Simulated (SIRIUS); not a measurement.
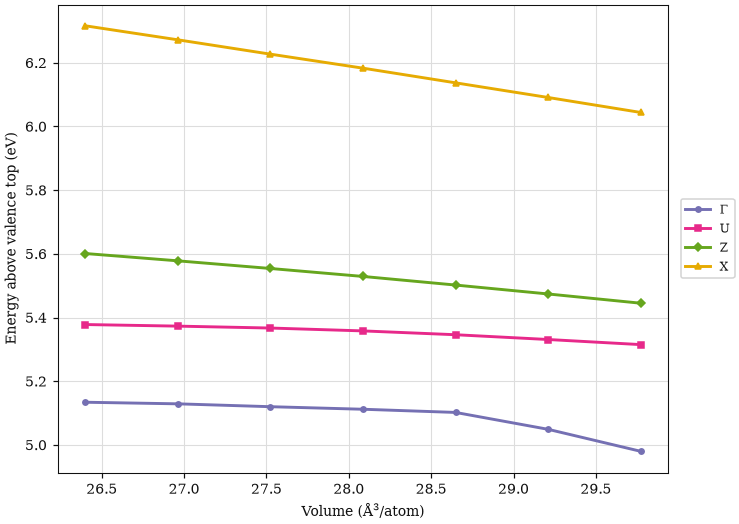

Lowest conduction level at each named k point, counted from the valence-band top at Γ. In reduced coordinates of the cell that was run, U is (0, 0.5, 0.5), Z is (0, 0.5, 0) and X is (0, 0, 0.5).

System: CaCl$_{2}$, space group Pnnm (No. 58), 6 atoms in the cell. The cell is scaled at fixed shape and fractional positions. At 28.09 Å³/atom, a = 6.24 Å, b = 6.43 Å, c = 4.20 Å, α = 90.00°, β = 90.00°, γ = 90.00°. Computed with SIRIUS 7.12.0: LDA, all-electron FP-LAPW, no spin polarisation, no spin-orbit coupling, 5×4×6 k mesh, Fermi-Dirac smearing of 0.05 eV.

Q: How does each level move from 26.40 Å³/atom to 29.77 Å³/atom?

A: Γ falls by 0.15 eV, U falls by 0.06 eV, Z falls by 0.16 eV and X falls by 0.28 eV.

Q: What are the deformation potentials dE/d ln V?

A: Straight lines against ln V have slopes of −0.5 eV at U, −1.3 eV at Z and −2.3 eV at X. No slope is given for Γ, where the curve bends too much.

Q: Which of these conduction levels is lowest, and does that change?

A: The lowest is the one at Γ, over the whole range, so among these points the gap stays direct.

The values:
| volume | Γ (eV) | U (eV) | Z (eV) | X (eV) |
| --- | --- | --- | --- | --- |
| 26.40 Å³/atom | 5.13 | 5.38 | 5.60 | 6.32 |
| 26.96 Å³/atom | 5.13 | 5.37 | 5.58 | 6.27 |
| 27.52 Å³/atom | 5.12 | 5.37 | 5.55 | 6.23 |
| 28.09 Å³/atom | 5.11 | 5.36 | 5.53 | 6.18 |
| 28.65 Å³/atom | 5.10 | 5.35 | 5.50 | 6.14 |
| 29.21 Å³/atom | 5.05 | 5.33 | 5.47 | 6.09 |
| 29.77 Å³/atom | 4.98 | 5.32 | 5.45 | 6.04 |

LDA, GGA and most meta-GGA functionals understate gaps.

Wall times with 6 atoms in the input: LDA equation of state (6 runs), 3.7 to 4.9 min each on 2 threads of Arm Neoverse V2; LDA band structure, 11 min on one thread of AMD EPYC 7R43 (Zen 3). Each time covers all that its run computed. The hosts were shared with other jobs, which can slow a run.
